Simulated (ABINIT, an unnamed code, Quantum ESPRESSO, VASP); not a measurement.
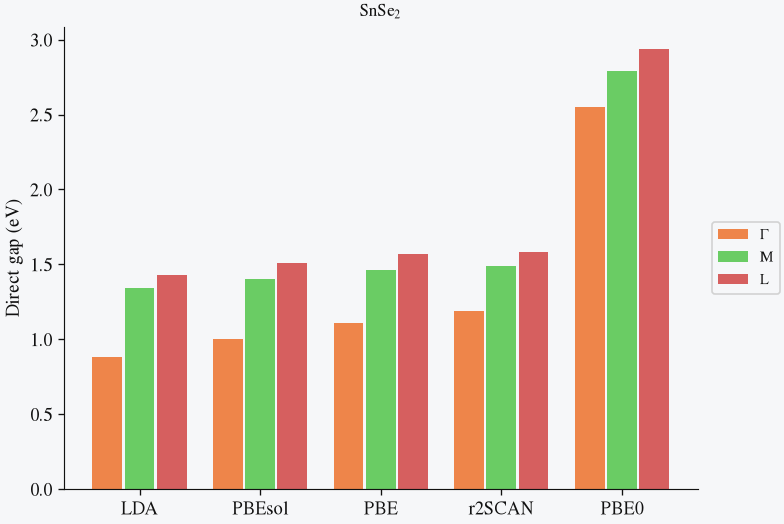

Direct gap at each named k point, by several methods on one cell of CdI2-type SnSe2, space group P-3m1 (No. 164), 3 atoms in the cell; a = 3.811 Å, c = 6.136 Å (hexagonal axes). All runs are without spin-orbit coupling and carry no moments. The cell is at 6 GPa in PBE. The smallest gap is indirect or lies off these points.

| method | program | Γ (eV) | M (eV) | L (eV) |
| --- | --- | --- | --- | --- |
| LDA | ABINIT | 0.88 | 1.34 | 1.43 |
| PBEsol | VASP | 1.00 | 1.40 | 1.51 |
| PBE | unnamed-code LAPW | 1.11 | 1.46 | 1.57 |
| r2SCAN | Quantum ESPRESSO | 1.19 | 1.49 | 1.58 |
| PBE0 | unnamed code | 2.55 | 2.79 | 2.94 |

Question: Estimate the HSE06 values. It was run as: HSE06, unnamed-code PAW, 6×6×4 k mesh, 420 eV cutoff, Fermi-Dirac smearing of 0.05 eV (unnamed code).

Answer: HSE06 screens off the long-range part of PBE0's exact exchange, so it lies between PBE and PBE0, here 0.63 eV under PBE0 at Γ. HSE06 gives 1.92 eV at Γ, 2.11 eV at M and 2.27 eV at L, which is +0.81 eV from PBE at Γ.

Question: How do the methods rank at Γ?

Answer: From low to high: LDA 0.88, PBEsol 1.00, PBE 1.11, r2SCAN 1.19, HSE06 1.92, PBE0 2.55 eV. Too close to rank are PBE against r2SCAN (different programs, potentials and cutoffs).

Settings. LDA: JTH PAW LDA v2.0, 6×6×4 k mesh, 408 eV cutoff, Fermi-Dirac smearing of 0.05 eV (ABINIT). PBEsol: VASP PAW PBE potentials, release 64 (Sn_d, Se), 8×8×5 k mesh in the self-consistent step, 520 eV cutoff, Gaussian smearing of 0.02 eV (VASP 6.6.1). PBE: all-electron LAPW, 6×6×4 k mesh, Fermi-Dirac smearing of 0.02 eV (unnamed code). r2SCAN: SG15 PBE 1.2, 6×6×4 k mesh, 952 eV cutoff, Fermi-Dirac smearing of 0.05 eV (Quantum ESPRESSO). PBE0: unnamed-code PAW, 6×6×4 k mesh, 420 eV cutoff, Fermi-Dirac smearing of 0.05 eV (unnamed code).

These are six of the 13 methods that were run on this cell. Runs that lie over 0.07 eV from the median of the programs for their method weren't drawn. The runs come from different programs and meshes, which adds differences of its own. Spin-orbit coupling is left out, which matters for Sn and Se. LDA, GGA and most meta-GGA functionals understate gaps. PBEsol, HSE06 and PBE0: the PAW data sets were made with another functional. HSE06 and PBE0: the k mesh is thin for exact exchange. r2SCAN: the potentials were made for another functional. Over all k points computed the smallest gap is 0.69 eV in LDA (mesh alone), 0.67 eV in PBEsol (mesh alone), 0.83 eV in PBE (mesh alone), 0.77 eV in r2SCAN, 1.45 eV in HSE06 and 2.11 eV in PBE0.

Wall times with 3 atoms in the input: PBE single point in the unnamed code, 6.5 s on 2 threads; PBE0 band structure in the unnamed code, 74 s on one NVIDIA H100 GPU, with 2 threads; HSE06 band structure in the unnamed code, 90 s on one NVIDIA H100 GPU, with 2 threads. They ran on various AMD EPYC and Intel Xeon processors, plus one NVIDIA H100 GPU for 2 of the runs. The times give a sense of scale, and aren't a controlled comparison. The hosts were shared, so the times are rough. The unnamed code was a development build. Quantum ESPRESSO was version 7.5.
